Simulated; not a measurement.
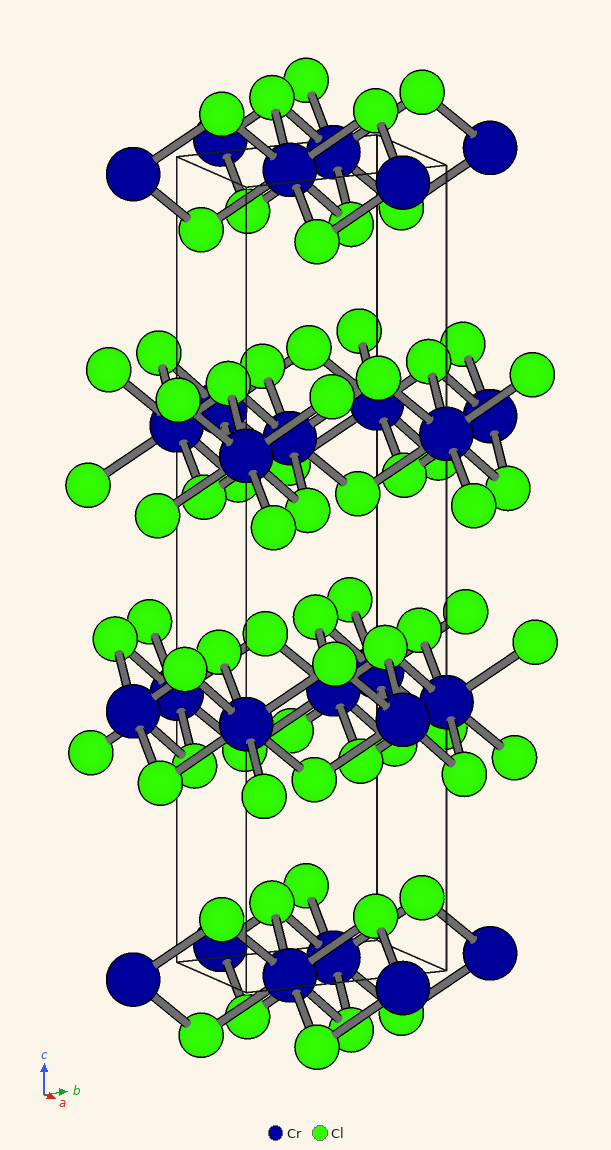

The crystal in a ball-and-stick representation, seen slightly off an axis. The wireframe shows the conventional unit cell. Bonded atoms from the next cells complete the picture.

CrCl₃, space group R-3 (No. 148), a = 5.95 Å, b = 5.95 Å, c = 17.23 Å, α = 90.00°, β = 90.00°, γ = 120.00°.

Method used: DFT PBE+D3(BJ), scalar-relativistic, plane waves, PAW. It ran with a cutoff energy of 420 eV, k-points about 0.21 Å⁻¹ apart, Gaussian smearing of 0.02 eV, collinear spins. The state is ferromagnetic, in a cell of 8 atoms.

> Does it come out as a metal, or with a gap?

A semiconductor at this level, with a gap of 1.71 eV on the k-mesh (the true edges may lie between mesh points, so the gap can be somewhat smaller).

Starting structure: a structure listed in the Materials Project. What is shown is the relaxed result from DFT PBE+D3(BJ), scalar-relativistic, plane waves, PAW.

Cost: the PBE+D3(BJ) cell relaxation behind this (8 atoms in its input) took 1.7 min on 2 threads of Arm Neoverse V2, with a peak memory of 0.82 GiB. The host was shared, and the program was a development build.
